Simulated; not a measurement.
**Single-point calculation, with input and output: Al$_{2}$Ru**

System: Al$_{2}$Ru (I4/mmm, 3 atoms in the cell).
Method: DFT r2SCAN, scalar-relativistic, plane waves, PAW, no spin polarisation.

The structure derives from a Materials Project entry. It belongs to a series of runs on one base structure; here: ecut: 700 eV. Figures and captions count atoms from 1; the log counts them from 0 in places.

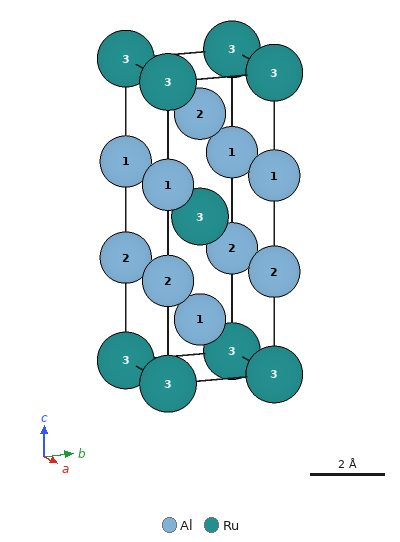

**Figure 1.** The structure as given in the input (spheres-only view of the cell 2 times as large as that of the calculation, set on its symmetry axes, seen slightly off an axis; atoms are numbered from 1 in the order of the input). An atom can appear more than once, as a periodic image.

**The input**
```yaml
crystal:
  lattice:
    - [-1.56042162, 1.56042162, 4.22180559]
    - [1.56042162, -1.56042162, 4.22180559]
    - [1.56042162, 1.56042162, -4.22180559]
  atoms:
    - { symbol: Al, position: [0.65920219, 0.65920219, 0.0] }
    - { symbol: Al, position: [0.34079781, 0.34079781, 0.0] }
    - { symbol: Ru, position: [0.0, 0.0, 0.0] }
basis:
  ecutwfc: 700
kpoints:
  mp_grid: { grid: [18, 18, 18] }
hamiltonian:
  xc: r2scan
scf:
  occupations: { method: gaussian, width: 0.1 }
output:
  forces: true
  stress: true
  eigenvalues: true
  write_density: true
  write_potential: true
  elf: true
  volumetric_format: npy
```

Hardware: 1 thread of AMD EPYC (Zen 5), 32 GiB of memory available, shared host.

Launch command:
```bash
dft run input.yaml --threads 1 --pin off --max-ram 2560MiB --backend cpu --events-out ev --progress --plain --runs-dir out
```

**The program's output**
```
Engine: dft, x86_64-unknown-linux-gnu
Pseudopotentials: kind: paw
Pseudopotential: Al, paw, valence charge 3, recommended cutoff 500 eV (meta_gga), Al.paw
Pseudopotential: Ru, paw, valence charge 16, recommended cutoff 500 eV (meta_gga), Ru.paw
Functional definition: r2SCAN
  parameter k0 = 0.174
  parameter k1 = 0.065
  parameter a1 = 4.9479
  exchange = r2scan_x(k0 = k0, k1 = k1, a1 = a1)
  correlation = r2scan_c
Crystal: 3 atoms, lattice volume = 41.119 Å³
Basis set: ecut = 700 eV, 1743 PW (Γ), exchange–correlation on 180×180×180 points (64 copies of the dense FFT grid, shifted against one another)
Bands: 15, of which v1, the nominal top of the filled ones, is band 11 counted from 1 (10 counted from 0)
Symmetry: 16 space group operations
Space group: I4/mmm (ITA 139), of the structure as read, at distance tolerance 3.5e-5 Å
k-points: 480 of 5832
Non-local potential: Al, projectors of the file, l = 0: 2, l = 1: 2, l = 2: 1
Non-local potential: Ru, projectors of the file, l = 0: 3, l = 1: 2, l = 2: 2, l = 3: 1
PAW form: soft (Blöchl's): semilocal exchange-correlation on the pseudo side does not see the compensation charge
PAW frozen core: Al, regenerated for the run's functional (the file was generated under x = pbe(κ = 0.804, μ = 0.2195149727645171), c = pbe(β = 0.06672455060314922))
PAW frozen core: Ru, regenerated for the run's functional (the file was generated under x = pbe(κ = 0.804, μ = 0.2195149727645171), c = pbe(β = 0.06672455060314922))
PAW one-centre angular grid: Al, 302 points (default); XC on 160 Gauss nodes
PAW one-centre angular grid: Ru, 590 points (default); XC on 160 Gauss nodes
Initial density: superposition of atomic densities (neutral atoms: chi_scale 0, normalization atom), corrected by the library's trained network
Initial wavefunctions: pseudopotential atomic-orbital guess
Functional: x = r2scan, c = r2scan; τ floored in thin density (d = 2e-4 eV/Å³)
SCF iter   1: F=—  HF=-6973.754957 eV  |F-HF|=—  |Δ(HF+E_count)|=         —  Δρ=8.80e-3  dr2=1.73e-2  dr2_τ=3.55e-2  ethr=1.77e-3  ⟨swp⟩=5.2  Hψ=39649  notcnv=0
preconditioner: auto → none  [insulator: Δε(μ)=0.108 eV  Ē_g=7.796 eV  σ=0.100 eV  W_gap=0.55  n_scr=10 (ndim 8)  ℏωp=21.7 eV  f_vac=0.000  D(μ)=0.08/eV (n_scr^D=0)  ε∞_Penn≈8.7]
SCF iter   2: F=—  HF=-6973.777890 eV  |F-HF|=—  |Δ(HF+E_count)|=   2.29e-2  Δρ=4.26e-3  dr2=6.98e-3  dr2_τ=5.04e-4  ethr=7.87e-5  ⟨swp⟩=2.0  Hψ=17172  notcnv=0
SCF iter   3: F=—  HF=-6973.779561 eV  |F-HF|=—  |Δ(HF+E_count)|=   1.67e-3  Δρ=5.24e-3  dr2=1.69e-2  dr2_τ=1.19e-3  ethr=3.17e-5  ⟨swp⟩=2.0  Hψ=10632  notcnv=0
SCF iter   4: F=—  HF=-6973.776795 eV  |F-HF|=—  |Δ(HF+E_count)|=   2.77e-3  Δρ=7.09e-4  dr2=7.47e-5  dr2_τ=1.05e-5  ethr=3.17e-5  ⟨swp⟩=2.5  Hψ=11438  notcnv=0
SCF iter   5: F=—  HF=-6973.776753 eV  |F-HF|=—  |Δ(HF+E_count)|=   4.17e-5  Δρ=2.36e-4  dr2=7.29e-6  dr2_τ=8.73e-7  ethr=3.39e-7  ⟨swp⟩=2.4  Hψ=12380  notcnv=0
SCF iter   6: F=—  HF=-6973.776757 eV  |F-HF|=—  |Δ(HF+E_count)|=   3.57e-6  Δρ=2.72e-5  dr2=1.15e-7  dr2_τ=1.44e-8  ethr=3.32e-8  ⟨swp⟩=2.3  Hψ=12139  notcnv=0
SCF iter   7: F=-6973.776757 eV  HF=-6973.776757 eV  |F-HF|=9.04e-10  |Δ(HF+E_count)|=   8.17e-8  Δρ=4.38e-6  dr2=5.55e-9  dr2_τ=5.93e-10  ethr=4.55e-10  ⟨swp⟩=8.3  Hψ=46375  notcnv=0
SCF 1 converged in 7 iterations: F = -6973.776757 eV  dr2 = 5.55e-9
  greatest PAW one-centre occupation: 0.997 electrons in one spin orbital (limit 2), on the Ru atom at site 2 (counted from 0), in its partial waves of l = 1
SCF converged after 7 iterations
Free energy (F): -6973.776757 eV
Harris-Foulkes:  -6973.776757 eV  (|F-HF|=9.04e-10)
Internal energy: -6973.776260 eV  (E = F + TS)
E sigma→0 (E₀):  -6973.776509 eV
Entropy (-TS):   -0.000497 eV (-0.166 meV/atom)
Fermi energy:    14.115911 eV
--- Per-component energies (eV) ---
  E_band       = -161.335109
  E_kinetic    = 566.776423
  E_local      = -2142.675699  (includes V_loc(G=0)·N_el)
  E_nonlocal   = 362.345062
  E_hartree    = 800.238855
  E_xc         = -260.674620
  E_vxc        = -333.858224  (∫ρ·V_xc dr)
  E_paw        = -4425.971540  (= ΣΔE_a)
  E_vpaw       = -236.185430  (= ΣTr[D̂ρ^β])
  E_aug_tail   = 0.000036  (compensation charges beyond the density's cutoff)
  E_vtau       = 21.783690  (kinetic-family band-sum trace: ∫τ·v_τ [+ j·A + Jᵃ·Aᵃ] dr)
  E_ewald      = -1873.383606
  E_core_change = -0.431172  (= ΣΔE_core)
  E_smearing   = -0.000497  (= −TS)
  E_closure    = 0.000000  (closes the sum)
  Σ components = -6973.776757   (vs F -6973.776757, Δ=0.00e0)
--- Forces (eV/Å), atoms counted from 1 ---
  atom   1  Al     0.00000000     0.00000000    -0.01844408
  atom   2  Al    -0.00000000     0.00000000     0.01844408
  atom   3  Ru     0.00000000    -0.00000000     0.00000000
  max |Σ_I F_I| component: 2.08e-17 eV/Å
--- Stress (GPa, compression-positive) ---
        0.159903      -0.000000       0.000000
       -0.000000       0.159903       0.000000
       -0.000000      -0.000000       0.039264
  P = ⅓ Tr σ = 0.1197 GPa (1.197 kbar)
--- Band table (eV; the first three rows and the last of 480) ---
  k-point 0: bands = ["-60.7336", "-29.9705", "-29.9705", "-29.8967", "2.5259", "8.3344", "10.1565", "11.9073", "11.9073", "12.0113", "12.9432", "16.6255", "18.8345", "20.5529", "20.5529"]
  k-point 1: bands = ["-60.7330", "-29.9747", "-29.9744", "-29.8958", "2.6334", "8.4285", "10.2016", "11.3802", "11.7616", "12.6152", "12.8072", "16.6021", "18.4466", "20.0315", "20.3723"]
  k-point 2: bands = ["-60.7313", "-29.9867", "-29.9855", "-29.8932", "2.9521", "8.6982", "10.3383", "10.9083", "11.3688", "12.4194", "13.2918", "16.5527", "17.8652", "19.0544", "20.0127"]
  k-point 479: bands = ["-60.7336", "-29.9706", "-29.9706", "-29.8995", "4.4544", "5.1730", "9.9723", "11.3319", "12.3547", "12.3547", "12.9690", "17.4556", "17.4556", "20.5815", "20.9725"]
```

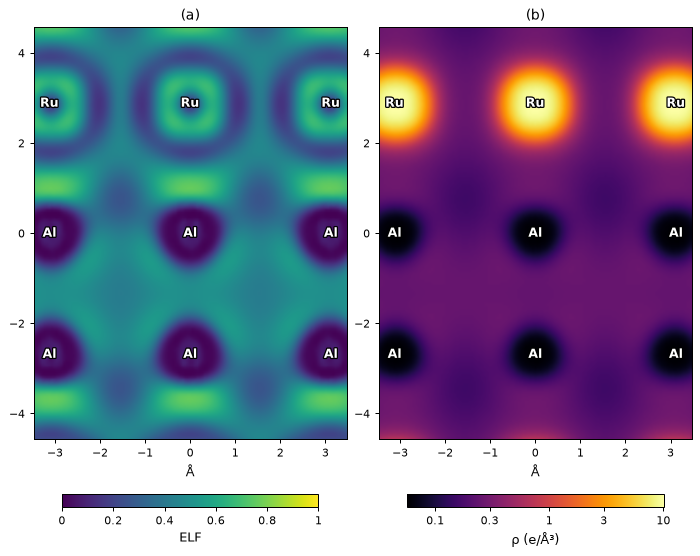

**Figure 2.** (a) electron localisation function; (b) valence charge density (pseudo) on the (010) plane of the conventional cell. Al–Al (2.69 Å): ρ is about 0.24 e/Å³ halfway; the ELF is about 0.50 at the midpoint; no shared electron pair. Al–Ru (2.88 Å): ρ at the midpoint is about 0.3 e/Å³; the ELF is about 0.50 at the midpoint; no shared electron pair. Away from the nuclei the density in this plane falls to 0.15 e/Å³ at its lowest. The strong features right at Ru lie inside the PAW spheres (semicore, d or f shells) and say nothing about bonding. The plotted fields are those of the smooth pseudo-waves, so they aren't physical inside the PAW spheres.

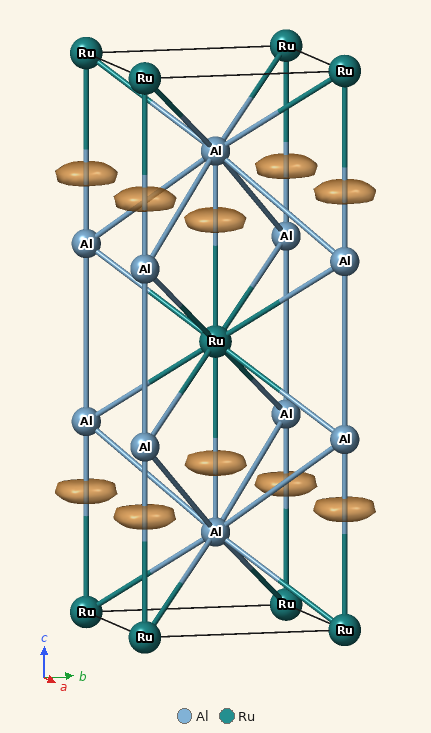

**Figure 3.** Isosurface of the electron localisation function at 0.7 (orange), seen slightly off an axis. Core shells and regions of very low density are left out. Sticks mark near contacts. The outline is the cell set on symmetry axes. Along the contacts the grid gives the following. Al–Ru (2.58 Å): the ELF is about 0.40 at the midpoint (no localised pair between them). Al–Al (2.69 Å): the ELF is about 0.55 at the midpoint (no shared electron pair).

**Summary**

| quantity | value |
| --- | --- |
| outcome | converged |
| space group (tolerance 0.01 Å) | I4/mmm (139) |
| electrons treated | 22 |
| free energy | −6973.7768 eV |
| Fermi energy | 14.116 eV |
| gap on the k-point mesh | none (metallic) |
| pressure | 0.12 GPa |
| largest force (length of the vector) | 0.018 eV/Å |
| wall time | 26 s |
| peak memory | 1.2 GiB |
